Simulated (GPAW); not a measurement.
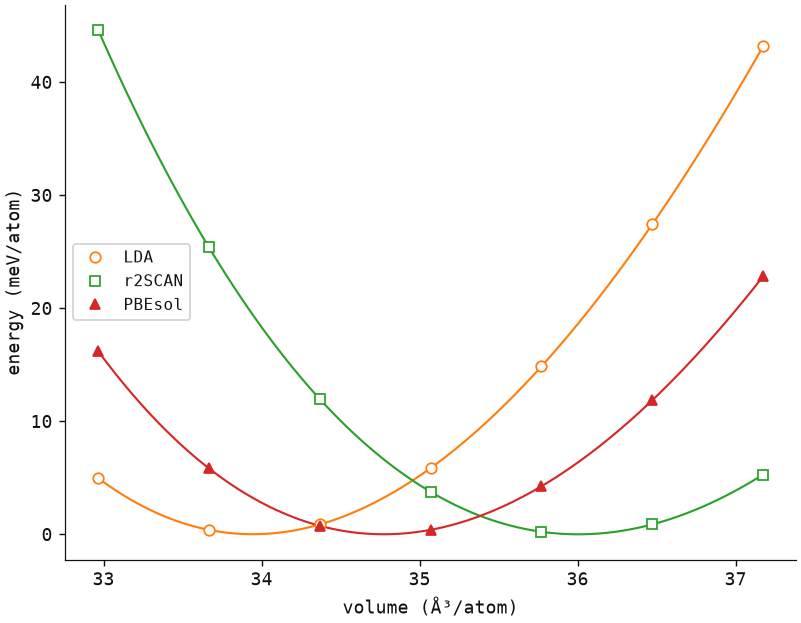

The plot gives the computed energy against volume, with one curve for each functional, for Bi (space group R-3m).

Computed with GPAW 26.7.0: PAW DFT in plane waves, on a grid or in atomic orbitals, no spin polarisation; energies at scaled volumes of the given cell, shape and fractions fixed, counted from the fit's minimum, third-order Birch-Murnaghan fit. All runs: no spin polarisation.

- occupations: Fermi–Dirac
- smearing width: 0.05 eV
- wave cutoff: 600 eV

Settings that differ: LDA: k mesh 6×6×6, potentials GPAW-PAW-data-sets-(gpaw-data-1.2.1); r2SCAN: k mesh 6×6×6, potentials GPAW-PAW-data-sets-(gpaw-data-1.2.1); PBEsol: k mesh 7×7×7, potentials PAW-data-sets-made-by gpaw-setup-for-the-functional.

> Order the curves by fitted equilibrium volume, smallest first.

LDA 33.944, PBEsol 34.772, r2SCAN 36.004 Å³/atom.

> Order the curves by fitted bulk modulus, smallest first.

r2SCAN 47.3, PBEsol 50.0, LDA 53.4 GPa.

Keep in mind: spin-orbit coupling left out, heavy elements; the atomic fractions, and in a volume scan the shape, are frozen while scaling, which makes layered, chain and framework solids too stiff.

Wall times with 2 atoms in the input: PBEsol equation of state, 53 s on 4 MPI ranks of Intel Xeon 6975P-C (Granite Rapids); LDA equation of state, 4.5 min on one thread of Arm Neoverse V1; r2SCAN equation of state, 4.5 min on 4 MPI ranks of Intel Xeon Platinum 8375C (Ice Lake). This isn't a like-for-like benchmark. The hosts were shared with other jobs, which can slow a run.
